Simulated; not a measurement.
**Two runs on AlPt**

System: AlPt (Pm-3m, 2 atoms in the cell).
Method of the first run: Kohn-Sham DFT of a periodic cell, PBEsol0, built-in PAW, no spin polarisation.

The structure derives from a Materials Project entry. Text and figures count atoms from 1; the logs count them from 0 in places.

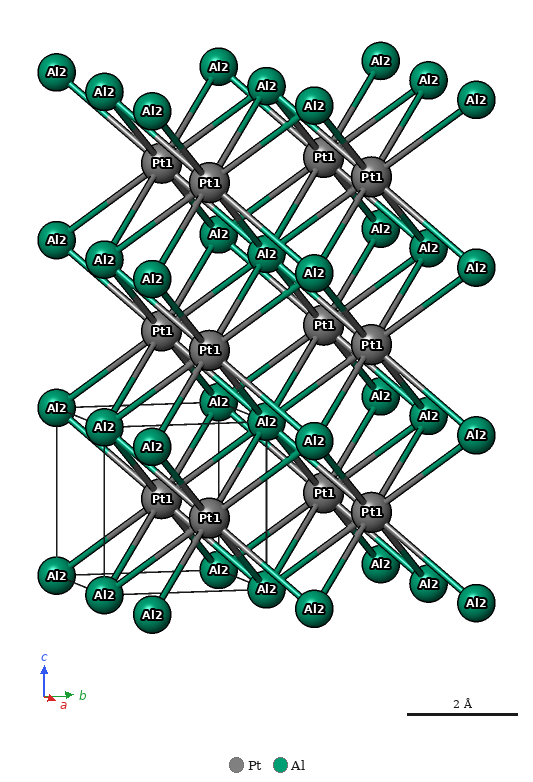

Figure 1. The structure (ball-and-stick view of the cell of the calculation, repeated 2 × 2 × 3, seen slightly off an axis; atoms are numbered from 1 in the order of the input). An atom can appear more than once, as a periodic image. Near neighbours in the periodic cell (some may lie outside the picture): Pt has 8 Al at 2.68 Å; Al has 8 Pt at 2.68 Å.

**Input file, the first run**
```yaml
crystal:
  lattice:
    - [3.091546, 0.0, 0.0]
    - [0.0, 3.091546, 0.0]
    - [0.0, 0.0, 3.091546]
  atoms:
    - { symbol: Pt, position: [0.5, 0.5, 0.5] }
    - { symbol: Al, position: [0.0, 0.0, 0.0] }
hamiltonian:
  xc: { exchange: pbesol, correlation: pbesol, exx: { coeff: 0.25 } }
  pseudopotentials: { kind: paw }
kpoints:
  mp_grid: { grid: [5, 5, 5] }
scf:
  occupations: { method: fermi_dirac, width: 0.05 }
output:
  forces: true
  stress: true
  eigenvalues: true
```

Hardware: 1 × NVIDIA H100 80GB HBM3, 2 threads of AMD EPYC (Zen 3), 144 GiB of memory available, shared host.

**Output, shortened to warnings, some set-up lines, iterations and results (the first run)**
```
Warning: output.stress: scf.convergence.dr2_threshold = 1e-7 eV (the SCF's general default) is looser than the 2e-10 eV advised for a printed stress (1e-10 eV for each atom of the cell: 2). What an SCF threshold leaves in a stress goes as its square root, and in the free energy as the threshold itself, and one threshold admits the most on a small cell: of the crystals measured, under no hybrid …
Warning: output.stress: scf.exx.energy_threshold = 1e-6 eV is looser than the 2e-8 eV advised for a stress under a hybrid functional (1e-8 eV for each atom of the cell: 2). Every SCF of the exchange loop can meet its threshold on dr2 while the loop round them stops early: no threshold on dr2 bounds what that leaves in the stress. Set scf.exx.energy_threshold to 2e-8 eV or tighter. The threshold …
Basis set: ecut = 420 eV, 587 PW (Γ), exchange–correlation on 48×48×48 points (8 copies of the dense FFT grid, shifted against one another)
Symmetry: 48 space group operations
k-points: 10 of 125
Initial density: superposition of atomic densities (neutral atoms: chi_scale 0, normalization atom), corrected by the library's trained network
[...]
SCF iter   1: F=—  HF=-12910.215850 eV  |F-HF|=—  |Δ(HF+E_count)|=         —  Δρ=6.89e-3  dr2=1.32e-2  ethr=1.77e-3  ⟨swp⟩=6.8  Hψ=636  notcnv=0
SCF iter   2: F=—  HF=-12910.212472 eV  |F-HF|=—  |Δ(HF+E_count)|=   3.38e-3  Δρ=1.32e-3  dr2=2.25e-4  ethr=1.10e-6  ⟨swp⟩=3.2  Hψ=644  notcnv=0  defer=1
SCF iter   3: F=—  HF=-12910.212441 eV  |F-HF|=—  |Δ(HF+E_count)|=   3.17e-5  Δρ=4.45e-4  dr2=1.34e-5  ethr=1.07e-6  ⟨swp⟩=3.2  Hψ=282  notcnv=0  defer=1
SCF iter   4: F=—  HF=-12910.212445 eV  |F-HF|=—  |Δ(HF+E_count)|=   4.20e-6  Δρ=2.12e-5  dr2=4.88e-8  ethr=6.39e-8  ⟨swp⟩=2.0  Hψ=561  notcnv=0
SCF iter   5: F=—  HF=-12910.212445 eV  |F-HF|=—  |Δ(HF+E_count)|=   2.82e-8  Δρ=2.48e-6  dr2=1.68e-9  ethr=2.32e-10  ⟨swp⟩=3.1  Hψ=283  notcnv=0
[... 13 lines ...]
SCF iter   3: F=—  HF=-12952.736812 eV  |F-HF|=—  |Δ(HF+E_count)|=   6.70e-5  Δρ=5.43e-5  dr2=5.11e-7  ethr=3.22e-10  ⟨swp⟩=4.3  Hψ=434  notcnv=0  defer=1
SCF iter   4: F=—  HF=-12952.736812 eV  |F-HF|=—  |Δ(HF+E_count)|=   1.28e-7  Δρ=5.43e-6  dr2=1.09e-7  ethr=3.22e-10  ⟨swp⟩=3.1  Hψ=355  notcnv=0
SCF iter   5: F=—  HF=-12952.736812 eV  |F-HF|=—  |Δ(HF+E_count)|=   5.23e-7  Δρ=1.25e-5  dr2=1.98e-8  ethr=8.86e-12  ⟨swp⟩=4.4  Hψ=515  notcnv=0  defer=1
SCF iter   6: F=-12952.736812 eV  HF=-12952.736812 eV  |F-HF|=0.00e0  |Δ(HF+E_count)|=   4.71e-9  Δρ=1.16e-7  dr2=7.00e-9  ethr=8.86e-12  ⟨swp⟩=3.0  Hψ=356  notcnv=0
SCF 3 converged in 6 iterations: F = -12952.736812 eV  dr2 = 7.00e-9
  Residual-converged pass: ⟨swp⟩=2.4  Hψ=239  notcnv=0  max |occ|·‖R‖ = 2.1e-6 eV (tolerance 2.4e-6 eV)  dr2=7.00e-9  dr2_onsite=2.93e-13  max |Δocc| = 6.7e-17
hybrid outer 2: dexx = +7.867e-7 eV, tail = 3.53e-8 eV, Δε = 1.52e-3 eV (about 6.30e-5 eV left of the loop's levels)
hybrid SCF converged: 2 outer / 14 inner (+6 warm-up), last move |dexx| = 7.87e-7 eV, tail = 3.53e-8 eV
Stability not checked: this state was not tested for a lower state beside it, because the functional holds exact exchange (a hybrid, or Hartree-Fock), whose exchange loop this test does not read (fock_operator; see scf.lower_state_search)
Free energy (F): -12952.736812 eV
Frozen-core exchange: fock
Harris-Foulkes:  -12952.736812 eV  (|F-HF|=0.00e0)
Internal energy: -12952.728836 eV  (E = F + TS)
E sigma→0 (E₀):  -12952.732824 eV
Entropy (-TS):   -0.007976 eV (-3.988 meV/atom)
Fermi energy:    16.302139 eV
--- Per-component energies (eV) ---
  E_band       = -271.254041
  E_kinetic    = 665.222516
  E_local      = -2158.905302  (includes V_loc(G=0)·N_el)
  E_nonlocal   = 213.555584
  E_hartree    = 846.143152
  E_xc         = -233.007514
  E_vxc        = -257.755336  (∫ρ·V_xc dr)
  E_exx        = -76.381950  (= α·E_x^exact, valence–valence)
  E_paw        = -9805.431428  (= ΣΔE_a)
  E_vpaw       = -272.894090  (= ΣTr[D̂ρ^β])
  E_aug_tail   = 0.000193  (compensation charges beyond the density's cutoff)
  E_ewald      = -2402.069067
  E_core_change = -1.855020  (= ΣΔE_core)
  E_smearing   = -0.007976  (= −TS)
  E_closure    = -0.000000  (closes the sum)
  Σ components = -12952.736812   (vs F -12952.736812, Δ=0.00e0)
--- Forces (eV/Å), atoms counted from 1 ---
  atom   1  Pt    -0.00000000    -0.00000000     0.00000000
  atom   2  Al     0.00000000     0.00000000     0.00000000
  max |Σ_I F_I| component: 1.63e-29 eV/Å
--- Stress (GPa, compression-positive) ---
       -7.886734      -0.000000       0.000000
        0.000000      -7.886734       0.000000
       -0.000000       0.000000      -7.886734
  P = ⅓ Tr σ = -7.8867 GPa (-78.867 kbar)
```

The input of the second run differs as follows (lines with − go, lines with + come):
```diff
-  xc: { exchange: pbesol, correlation: pbesol, exx: { coeff: 0.25 } }
+  xc: pbe0
```

How does the second run compare with the first run?

The total energies belong to different methods, so their difference says nothing on which is more stable or more accurate. The pressure goes from −7.89 to −4.09 GPa. The SCF takes 19 iterations against 20.

**Output, shortened to warnings, some set-up lines, iterations and results (the second run)**
```
Warning: output.stress: scf.convergence.dr2_threshold = 1e-7 eV (the SCF's general default) is looser than the 2e-10 eV advised for a printed stress (1e-10 eV for each atom of the cell: 2). What an SCF threshold leaves in a stress goes as its square root, and in the free energy as the threshold itself, and one threshold admits the most on a small cell: of the crystals measured, under no hybrid …
Warning: output.stress: scf.exx.energy_threshold = 1e-6 eV is looser than the 2e-8 eV advised for a stress under a hybrid functional (1e-8 eV for each atom of the cell: 2). Every SCF of the exchange loop can meet its threshold on dr2 while the loop round them stops early: no threshold on dr2 bounds what that leaves in the stress. Set scf.exx.energy_threshold to 2e-8 eV or tighter. The threshold …
Basis set: ecut = 420 eV, 587 PW (Γ), exchange–correlation on 48×48×48 points (8 copies of the dense FFT grid, shifted against one another)
Symmetry: 48 space group operations
k-points: 10 of 125
Initial density: superposition of atomic densities (neutral atoms: chi_scale 0, normalization atom), corrected by the library's trained network
[...]
SCF iter   1: F=—  HF=-13062.353659 eV  |F-HF|=—  |Δ(HF+E_count)|=         —  Δρ=4.25e-3  dr2=4.60e-3  ethr=1.77e-3  ⟨swp⟩=6.8  Hψ=637  notcnv=0
SCF iter   2: F=—  HF=-13062.352793 eV  |F-HF|=—  |Δ(HF+E_count)|=   8.66e-4  Δρ=8.10e-4  dr2=6.29e-5  ethr=3.10e-7  ⟨swp⟩=3.5  Hψ=675  notcnv=0  defer=1
SCF iter   3: F=—  HF=-13062.352855 eV  |F-HF|=—  |Δ(HF+E_count)|=   6.23e-5  Δρ=3.05e-4  dr2=5.57e-6  ethr=2.99e-7  ⟨swp⟩=3.0  Hψ=293  notcnv=0
SCF iter   4: F=—  HF=-13062.352872 eV  |F-HF|=—  |Δ(HF+E_count)|=   1.73e-5  Δρ=1.42e-5  dr2=1.67e-8  ethr=2.65e-8  ⟨swp⟩=3.6  Hψ=324  notcnv=0
SCF iter   5: F=-13062.352872 eV  HF=-13062.352872 eV  |F-HF|=3.97e-10  |Δ(HF+E_count)|=   3.29e-8  Δρ=1.46e-6  dr2=5.54e-10  ethr=7.94e-11  ⟨swp⟩=3.5  Hψ=365  notcnv=0
[... 12 lines ...]
SCF iter   3: F=—  HF=-13062.473432 eV  |F-HF|=—  |Δ(HF+E_count)|=   7.10e-5  Δρ=6.78e-5  dr2=2.47e-6  ethr=3.61e-10  ⟨swp⟩=4.4  Hψ=425  notcnv=0  defer=1
SCF iter   4: F=—  HF=-13062.473432 eV  |F-HF|=—  |Δ(HF+E_count)|=   7.02e-7  Δρ=2.92e-6  dr2=4.02e-8  ethr=3.61e-10  ⟨swp⟩=4.0  Hψ=403  notcnv=0
SCF iter   5: F=—  HF=-13062.473432 eV  |F-HF|=—  |Δ(HF+E_count)|=   2.22e-7  Δρ=8.43e-6  dr2=3.75e-8  ethr=8.34e-12  ⟨swp⟩=4.3  Hψ=488  notcnv=0  defer=1
SCF iter   6: F=-13062.473432 eV  HF=-13062.473432 eV  |F-HF|=0.00e0  |Δ(HF+E_count)|=   1.07e-8  Δρ=6.47e-8  dr2=4.52e-10  ethr=8.34e-12  ⟨swp⟩=4.0  Hψ=393  notcnv=0
SCF 3 converged in 6 iterations: F = -13062.473432 eV  dr2 = 4.52e-10
  Residual-converged pass: ⟨swp⟩=2.0  Hψ=229  notcnv=0  max |occ|·‖R‖ = 2.4e-6 eV (tolerance 2.4e-6 eV)  dr2=4.52e-10  dr2_onsite=1.27e-13  max |Δocc| = 2.1e-15
hybrid outer 2: dexx = +7.758e-7 eV, tail = 2.07e-8 eV, Δε = 1.46e-3 eV (about 4.82e-5 eV left of the loop's levels)
hybrid SCF converged: 2 outer / 14 inner (+5 warm-up), last move |dexx| = 7.76e-7 eV, tail = 2.07e-8 eV
Stability not checked: this state was not tested for a lower state beside it, because the functional holds exact exchange (a hybrid, or Hartree-Fock), whose exchange loop this test does not read (fock_operator; see scf.lower_state_search)
Free energy (F): -13062.473432 eV
Frozen-core exchange: fock
Harris-Foulkes:  -13062.473432 eV  (|F-HF|=0.00e0)
Internal energy: -13062.465456 eV  (E = F + TS)
E sigma→0 (E₀):  -13062.469444 eV
Entropy (-TS):   -0.007976 eV (-3.988 meV/atom)
Fermi energy:    16.412274 eV
--- Per-component energies (eV) ---
  E_band       = -268.827131
  E_kinetic    = 665.165250
  E_local      = -2155.233377  (includes V_loc(G=0)·N_el)
  E_nonlocal   = 210.043409
  E_hartree    = 846.308112
  E_xc         = -234.120555
  E_vxc        = -257.947336  (∫ρ·V_xc dr)
  E_exx        = -76.397848  (= α·E_x^exact, valence–valence)
  E_paw        = -9914.074559  (= ΣΔE_a)
  E_vpaw       = -270.675807  (= ΣTr[D̂ρ^β])
  E_aug_tail   = 0.000201  (compensation charges beyond the density's cutoff)
  E_ewald      = -2402.069067
  E_core_change = -2.087021  (= ΣΔE_core)
  E_smearing   = -0.007976  (= −TS)
  E_closure    = -0.000000  (closes the sum)
  Σ components = -13062.473432   (vs F -13062.473432, Δ=0.00e0)
--- Forces (eV/Å), atoms counted from 1 ---
  atom   1  Pt     0.00000000     0.00000000     0.00000000
  atom   2  Al     0.00000000     0.00000000     0.00000000
  max |Σ_I F_I| component: 5.89e-29 eV/Å
--- Stress (GPa, compression-positive) ---
       -4.094053       0.000000      -0.000000
        0.000000      -4.094053       0.000000
       -0.000000       0.000000      -4.094053
  P = ⅓ Tr σ = -4.0941 GPa (-40.941 kbar)
```

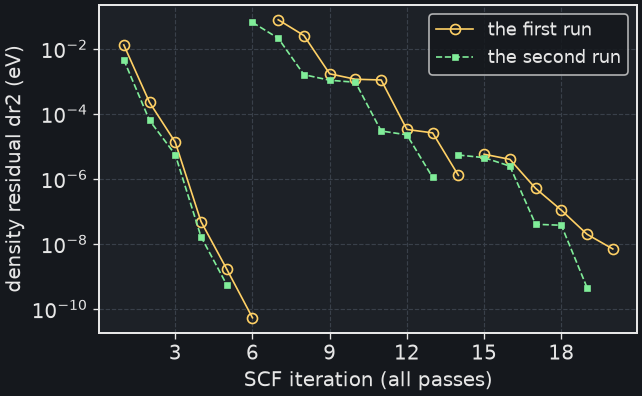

Figure 2. Convergence of the two runs: density residual dr2 against the SCF iteration. A break in a curve parts two SCF passes. The first run takes 20 iterations in all, and the second run takes 19.

**The two runs side by side**

| quantity | the first run | the second run |
| --- | --- | --- |
| outcome | converged | converged |
| free energy per atom (eV) | −6476.3684 | −6531.2367 |
| energy per atom, smearing taken to zero (eV) | −6476.3664 | −6531.2347 |
| gap on the mesh (eV) | 0.00 | 0.00 |
| pressure (GPa) | −7.89 | −4.09 |
| largest force (eV/Å) | 0.000 | 0.000 |
| SCF iterations | 20 | 19 |
| irreducible k-points | 10 | 10 |
| plane waves at Γ | 587 | 587 |
| wall time (shared host) | 10 s | 7.5 s |

For both runs: Warnings: the exchange loop's threshold is looser than advised for the stress; the SCF threshold is looser than advised for the printed stress. Spin–orbit coupling is left out, which matters for Pt. For the first run: The cell is under a tension of 7.9 GPa at this level, so it is not at its volume of zero pressure.
